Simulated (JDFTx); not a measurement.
Single-point calculation, with input and output: HfO2

HfO2 (P4₂/nmc, 6 atoms in the cell), computed with Kohn-Sham DFT of a periodic cell, PBEsol, PseudoDojo-SR-PBEsol-0.4.1-standard, no spin polarisation (JDFTx 1.7.0 (patched build)).

The structure derives from a Materials Project entry.

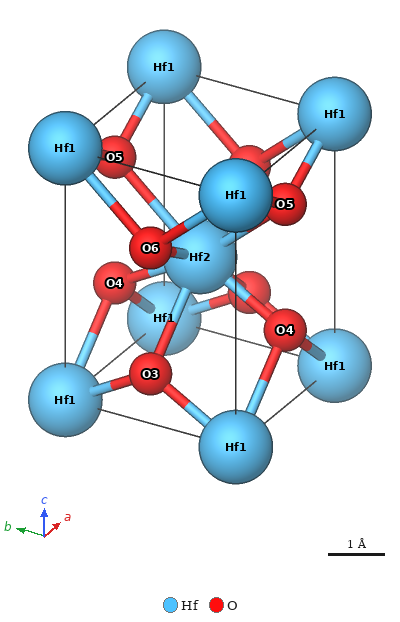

The structure as given in the input (ball-and-stick view of the cell of the calculation, seen at an oblique angle; atoms are numbered from 1 in the order of the input). An atom can appear more than once, as a periodic image.

Key numbers

| quantity | value |
| --- | --- |
| outcome | converged |
| space group (tolerance 0.01 Å) | P4₂/nmc (137) |
| electrons treated | 48 |
| free energy | −4480.9153 eV |
| gap on the k-point mesh | 4.69 eV |
| pressure | −1.37 GPa |
| largest force (length of the vector) | under 0.001 eV/Å |
| hardware | 1 thread of Arm Neoverse V1, 24 GiB of memory available, shared host |
| wall time | 8.3 min |
| peak memory | 0.67 GiB |

Notes

Notes on the run: WARNING: the last solve of the electrons (or of bands or displaced states from it) ended unconverged. Spin–orbit coupling is left out, which matters for Hf.

Input
```
lattice \
    6.7236820798     0.0000000000     0.0000000000 \
    0.0000000000     6.7236820798     0.0000000000 \
    0.0000000000     0.0000000000     9.7734012415
coords-type Lattice
ion Hf     0.0000000000     0.0000000000     0.0000000000 1
ion Hf     0.5000000000     0.5000000000     0.5000000000 1
ion O      0.0000000000     0.5000000000     0.1972078800 1
ion O      0.5000000000     0.0000000000     0.3027921200 1
ion O      0.5000000000     0.0000000000     0.8027921200 1
ion O      0.0000000000     0.5000000000     0.6972078800 1

ion-species pseudo/Hf.upf
ion-species pseudo/O.upf
elec-cutoff 42 336
elec-ex-corr gga-PBEsol
kpoint-folding 8 8 5
elec-smearing Fermi 0.0018374661
elec-n-bands 32
electronic-SCF nIterations 100 energyDiffThreshold 1e-09
electronic-minimize nIterations 30 energyDiffThreshold 1e-7
converge-empty-states yes
forces-output-coords Cartesian

dump-name run.$VAR
dump End Ecomponents EigStats BandEigs Kpoints Forces Stress ElecDensity Dtot KEdensity
```

Command:
```bash
jdftx -c 1 -i HfO2.in -o HfO2.out
```

The program's output
```
*************** JDFTx 1.7.0 (patched build) ***************

Input parsed successfully to the following command list (including defaults):
[... the input with its defaults ...]

---------- Setting up symmetries ----------

Found 16 point-group symmetries of the bravais lattice
Found 16 space-group symmetries with basis
Applied RMS atom displacement 0 bohrs to make symmetries exact.

---------- Initializing the Grid ----------
R =
[      6.72368            0            0  ]
[            0      6.72368            0  ]
[            0            0       9.7734  ]
unit cell volume = 441.835
G =
[   0.934486          0          0  ]
[          0   0.934486          0  ]
[          0          0   0.642886  ]
Minimum fftbox size, Smin = [  56  56  84  ]
Chosen fftbox size, S = [  56  56  84  ]

---------- Initializing tighter grid for wavefunction operations ----------
R =
[      6.72368            0            0  ]
[            0      6.72368            0  ]
[            0            0       9.7734  ]
unit cell volume = 441.835
G =
[   0.934486          0          0  ]
[          0   0.934486          0  ]
[          0          0   0.642886  ]
Minimum fftbox size, Smin = [  40  40  60  ]
Chosen fftbox size, S = [  40  40  60  ]

---------- Exchange Correlation functional ----------
Initalized PBEsol GGA exchange.
Initalized PBEsol GGA correlation.

---------- Setting up pseudopotentials ----------
Width of ionic core gaussian charges (only for fluid interactions / plotting) set to 0

Reading pseudopotential file 'pseudo/Hf.upf':
  'Hf' pseudopotential, 'PBESOL' functional
  Generated using ONCVPSP code by D. R. Hamann
  12 valence electrons, 4 orbitals, 8 projectors, 1001 radial grid points, with lMax = 3
    5S    l: 0   occupation:  2.0   eigenvalue: -2.463722
    5P    l: 1   occupation:  6.0   eigenvalue: -1.307898
    5D    l: 2   occupation:  2.0   eigenvalue: -0.099752
    6S    l: 0   occupation:  2.0   eigenvalue: -0.188562
  Core radius for overlap checks: 2.38 bohrs.

Reading pseudopotential file 'pseudo/O.upf':
  'O' pseudopotential, 'PBESOL' functional
  Generated using ONCVPSP code by D. R. Hamann
  6 valence electrons, 2 orbitals, 5 projectors, 936 radial grid points, with lMax = 2
    2S    l: 0   occupation:  2.0   eigenvalue: -0.874950
    2P    l: 1   occupation:  4.0   eigenvalue: -0.329796
  Core radius for overlap checks: 1.39 bohrs.

Initialized 2 species with 6 total atoms.

Folded 1 k-points by 8x8x5 to 320 k-points.

---------- Setting up k-points, bands, fillings ----------
Reduced to 45 k-points under symmetry.
Computing the number of bands and number of electrons
Calculating initial fillings.
nElectrons:  48.000000   nBands: 32   nStates: 45

----- Setting up reduced wavefunction bases (one per k-point) -----
average nbasis = 5743.234 , ideal nbasis = 5744.179

---------- Setting up ewald sum ----------
Optimum gaussian width for ewald sums = 2.254092 bohr.
Real space sum over 1089 unit cells with max indices [  5  5  4  ]
Reciprocal space sum over 2873 terms with max indices [  6  6  8  ]

---------- Allocating electronic variables ----------
Initializing wave functions:  linear combination of atomic orbitals
Hf pseudo-atom occupations:   s ( 2 2 )  p ( 6 )  d ( 2 )
O pseudo-atom occupations:   s ( 2 )  p ( 4 )
	FillingsUpdate:  mu: +0.626522271  nElectrons: 48.000000
LCAOMinimize: Iter:   0  F: -163.9074057328861045  |grad|_K:  5.883e-03  alpha:  1.000e+00
	FillingsUpdate:  mu: +0.593145168  nElectrons: 48.000000
LCAOMinimize: Iter:   1  F: -164.1944427425099207  |grad|_K:  4.388e-03  alpha:  1.455e-01  linmin: -4.195e-01  cgtest:  9.023e-01
LCAOMinimize: Encountered beta<0, resetting CG.
[... 16 lines of inner loops ...]
LCAOMinimize: Iter:   7  F: -164.4558177369223984  |grad|_K:  7.248e-08  alpha:  8.649e-01  linmin: -2.946e-03  cgtest:  3.677e-03
	FillingsUpdate:  mu: +0.550850979  nElectrons: 48.000000
LCAOMinimize: Iter:   8  F: -164.4558177370695944  |grad|_K:  7.642e-09  alpha:  9.097e-01  linmin:  4.146e-03  cgtest: -2.260e-02
LCAOMinimize: Converged (|Delta F|<1.000000e-06 for 2 iters).

-------- Electronic minimization -----------
Will mix electronic density at each iteration.
	FillingsUpdate:  mu: +0.550850979  nElectrons: 48.000000
	FillingsUpdate:  mu: +0.544303903  nElectrons: 48.000000
SCF: Cycle:  0   F: -164.620288003140047   dF: -1.645e-01   |Residual|: 2.678e-01   |deigs|: 1.363e-02
	FillingsUpdate:  mu: +0.547048652  nElectrons: 48.000000
SCF: Cycle:  1   F: -164.669053961527140   dF: -4.877e-02   |Residual|: 5.052e-02   |deigs|: 2.108e-02
	FillingsUpdate:  mu: +0.545734884  nElectrons: 48.000000
SCF: Cycle:  2   F: -164.670414383114746   dF: -1.360e-03   |Residual|: 2.432e-02   |deigs|: 3.866e-03
	FillingsUpdate:  mu: +0.544779702  nElectrons: 48.000000
SCF: Cycle:  3   F: -164.670565402436637   dF: -1.510e-04   |Residual|: 6.884e-03   |deigs|: 2.579e-03
	FillingsUpdate:  mu: +0.545077374  nElectrons: 48.000000
SCF: Cycle:  4   F: -164.670581006968064   dF: -1.560e-05   |Residual|: 4.323e-03   |deigs|: 8.133e-04
	FillingsUpdate:  mu: +0.545133253  nElectrons: 48.000000
SCF: Cycle:  5   F: -164.670596698758516   dF: -1.569e-05   |Residual|: 1.090e-03   |deigs|: 3.311e-04
	FillingsUpdate:  mu: +0.545148738  nElectrons: 48.000000
SCF: Cycle:  6   F: -164.670598393412547   dF: -1.695e-06   |Residual|: 1.625e-04   |deigs|: 8.960e-05
	FillingsUpdate:  mu: +0.545163133  nElectrons: 48.000000
SCF: Cycle:  7   F: -164.670598588577718   dF: -1.952e-07   |Residual|: 1.754e-04   |deigs|: 1.399e-05
	FillingsUpdate:  mu: +0.545169681  nElectrons: 48.000000
SCF: Cycle:  8   F: -164.670598670889945   dF: -8.231e-08   |Residual|: 1.098e-04   |deigs|: 1.361e-05
	FillingsUpdate:  mu: +0.545172658  nElectrons: 48.000000
SCF: Cycle:  9   F: -164.670598706134825   dF: -3.524e-08   |Residual|: 2.082e-05   |deigs|: 1.231e-05
	FillingsUpdate:  mu: +0.545172369  nElectrons: 48.000000
SCF: Cycle: 10   F: -164.670598717881290   dF: -1.175e-08   |Residual|: 3.871e-06   |deigs|: 7.402e-06
	FillingsUpdate:  mu: +0.545172378  nElectrons: 48.000000
SCF: Cycle: 11   F: -164.670598723134304   dF: -5.253e-09   |Residual|: 3.528e-06   |deigs|: 6.721e-06
	FillingsUpdate:  mu: +0.545172368  nElectrons: 48.000000
SCF: Cycle: 12   F: -164.670598725331217   dF: -2.197e-09   |Residual|: 5.582e-06   |deigs|: 1.186e-05
	FillingsUpdate:  mu: +0.545172284  nElectrons: 48.000000
SCF: Cycle: 13   F: -164.670598726466380   dF: -1.135e-09   |Residual|: 1.202e-05   |deigs|: 1.182e-05
	FillingsUpdate:  mu: +0.545172279  nElectrons: 48.000000
SCF: Cycle: 14   F: -164.670598726866729   dF: -4.003e-10   |Residual|: 1.172e-05   |deigs|: 7.515e-06
	FillingsUpdate:  mu: +0.545172331  nElectrons: 48.000000
SCF: Cycle: 15   F: -164.670598727091402   dF: -2.247e-10   |Residual|: 1.018e-05   |deigs|: 1.154e-05
SCF: Converged (|Delta E|<1.000000e-09 for 2 iters).

Setting wave functions to eigenvectors of Hamiltonian
Converging empty states (this may take a while):
EmptyStates: None of the convergence criteria satisfied.
|deigs|: 3.283e-04

# Stress tensor in Cartesian coordinates [Eh/a0^3]:
[  4.33423e-05            0            0  ]
[            0  4.33423e-05            0  ]
[            0            0  5.34911e-05  ]

# Ionic positions in lattice coordinates:
ion Hf   0.000000000000000   0.000000000000000   0.000000000000000 1
ion Hf   0.500000000000000   0.500000000000000   0.500000000000000 1
ion O   0.000000000000000   0.500000000000000   0.197207880000000 1
ion O   0.500000000000000   0.000000000000000   0.302792120000000 1
ion O   0.500000000000000   0.000000000000000   0.802792120000000 1
ion O   0.000000000000000   0.500000000000000   0.697207880000000 1

# Forces in Cartesian coordinates:
force Hf   0.000000000000000   0.000000000000000  -0.000000000000000 1
force Hf   0.000000000000000   0.000000000000000   0.000000000000000 1
force O   0.000000000000000   0.000000000000000  -0.000009273073734 1
force O   0.000000000000000  -0.000000000000000   0.000009273073734 1
force O   0.000000000000000  -0.000000000000000   0.000009273073734 1
force O   0.000000000000000  -0.000000000000000  -0.000009273073734 1

# Energy components:
   Eewald =     -134.8930803168277066
       EH =       27.9920355335953381
     Eloc =      -95.4039823521161736
      Enl =       -5.2227873556945852
      Exc =      -45.0083202187132088
 Exc_core =       14.4950772812818194
       KE =       73.3704587013831144
-------------------------------------
     Etot =     -164.6705987270914022
       TS =        0.0000000000000069
-------------------------------------
        F =     -164.6705987270914022

IonicMinimize: Iter:   0  F: -164.670598727091402  |grad|_K:  4.371e-06
IonicMinimize: Converged (|grad|_K<1.000000e-04).

#--- Lowdin population analysis ---
# oxidation-state Hf +1.367 +1.367
# oxidation-state O -0.639 -0.639 -0.639 -0.639

Dumping 'run.eigStats' ...
	eMin: -1.791625 at state 0 ( [ +0.000000 +0.000000 +0.000000 ] spin 0 )
	HOMO: +0.418764 at state 2 ( [ +0.000000 +0.000000 +0.400000 ] spin 0 )
	mu  : +0.545173
	LUMO: +0.591084 at state 0 ( [ +0.000000 +0.000000 +0.000000 ] spin 0 )
	eMax: +0.780099 at state 14 ( [ +0.000000 +0.500000 +0.400000 ] spin 0 )
	HOMO-LUMO gap: +0.172320
	Optical gap  : +0.174877 at state 0 ( [ +0.000000 +0.000000 +0.000000 ] spin 0 )
WARNING: the last solve of the electrons (or of bands or displaced states from it) ended unconverged.
Done!
```
